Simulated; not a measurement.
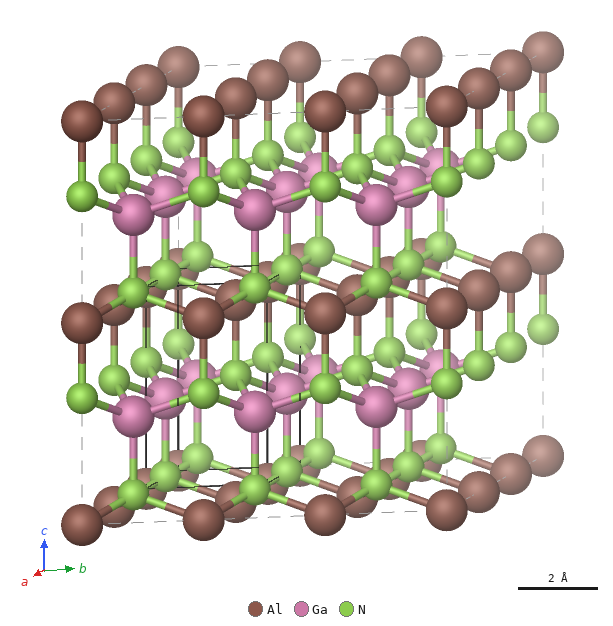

A ball-and-stick rendering, viewed slightly off an axis. Solid lines give the conventional unit cell, repeated here 3×3×2 times.

The material is AlGaN$_{2}$. The structure has P3m1 (No. 156) symmetry and a primitive hexagonal lattice. The cell comprises 1 formula unit: 1 Al, 1 Ga, 2 N. The coordination shell of Al holds four N in a tetrahedral arrangement at about 1.9 Å. Ga is linked to four N in a tetrahedral arrangement at about 2.0 Å. N takes two kinds of site: 1c with three Al and one Ga in a tetrahedral arrangement (about 1.9 Å to Al, 2.0 Å to Ga); 1a with three Ga and one Al in a tetrahedral arrangement (about 2.0 Å to Ga, 1.9 Å to Al). The bonds build a three-dimensional framework.

The model was built from a structure listed in the Materials Project. Later steps of the study changed the cell or its atoms. The atoms were relaxed in a fixed cell with the program, DFT r2SCAN, scalar-relativistic, plane waves, PAW.

At this level of theory the run's own cell isn't at rest (stretched, at -11 GPa), so its distances can differ from those at equilibrium, the more so the softer the solid.

The r2SCAN relaxation behind this (4 atoms in its input) took 74 s on one thread of Arm Neoverse V1, with a peak memory of 0.55 GiB. The command was `dft run input.yaml --threads 1 --pin off --max-ram 2560MiB --backend cpu --events-out ev --progress --plain --runs-dir out`. The host was shared with other jobs. The program was a development build.
